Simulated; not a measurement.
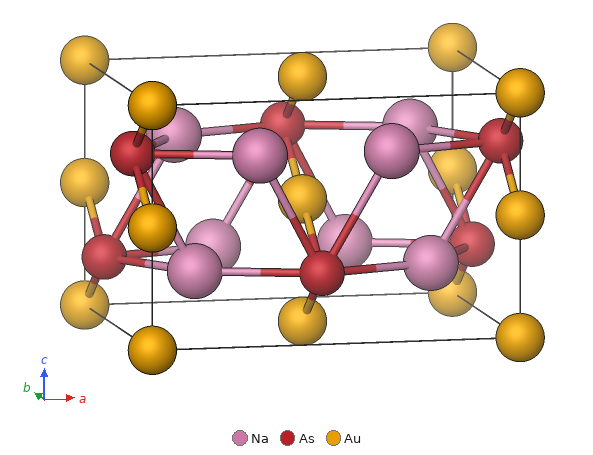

Structure drawing (ball-and-stick), viewed slightly off an axis. The frame is the conventional unit cell; atoms at its boundary are shown with their periodic copies.

Bonds are drawn for As–Au up to 3.16 Å, As–Na up to 3.70 Å (cut-off distances).

The composition is Na2AsAu.

How is Au coordinated?

Answer. Each Au has two As in a linear arrangement. Some metal-metal contacts may not be counted.

How do the bonded atoms link up through the crystal?

Answer. With all bonds counted the structure is a three-dimensional framework. Leaving out the bonds to Na, what remains is AsAu chains along [001].

Starting structure: a structure listed in the Materials Project. Earlier steps of the study may have refined or changed the cell and positions. The program was used for an electronic-structure calculation on it.

Run time: the PBEsol single point behind this (16 atoms in its input) needed 11 s of wall time on 4 threads of Arm Neoverse N1, with a peak memory of 1.1 GiB. The host was shared with other jobs. The program was a development build.
